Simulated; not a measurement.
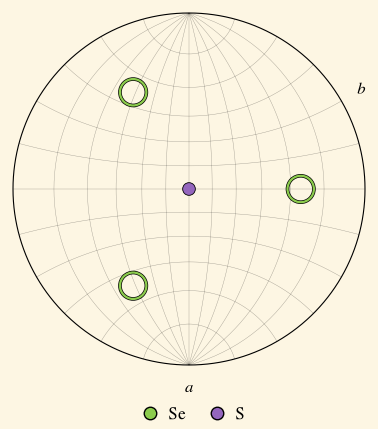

Directions from one cadmium atom at (0, 0, 0.517) to its bonded neighbours, in stereographic projection down c (filled: above the plane of the page or in it, open: below). Crystal: ZnCdSeS, the input geometry of an electronic-structure calculation (not necessarily at equilibrium). All values are computed from the atomic coordinates in the standard setting (tolerance 0.002 Å).

Neighbours are counted up to 3.22 Å for Se, 3.04 Å for S; other elements are left out.

```cif
data_structure
_symmetry_space_group_name_H-M 'P 1'
_symmetry_Int_Tables_number 1
_cell_length_a 4.1075
_cell_length_b 4.1075
_cell_length_c 6.8276
_cell_angle_alpha 90.000
_cell_angle_beta 90.000
_cell_angle_gamma 120.000
_cell_volume 99.76
loop_
_atom_site_label
_atom_site_type_symbol
_atom_site_fract_x
_atom_site_fract_y
_atom_site_fract_z
_atom_site_occupancy
Zn1 Zn 0.33333 0.66667 0.98950 1
Cd1 Cd 0.00000 0.00000 0.51697 1
Se1 Se 0.33333 0.66667 0.35357 1
S1 S 0.00000 0.00000 0.89196 1
```

**How many neighbours are there, and at what angles?**

4: 1 S at 2.56 Å, 3 Se at 2.62 Å. Angles between bonds: 103° (3×), 115° (3×).

**What is the site's symmetry in the crystal?**

Point group 3m (C3v), order 6: one threefold axis, three mirror planes. In No. 156, P3m1 this is Wyckoff position 1a.

The LDA single point behind this (4 atoms in its input) needed 18 s of wall time on one thread (processor not recorded). The program was a development build.
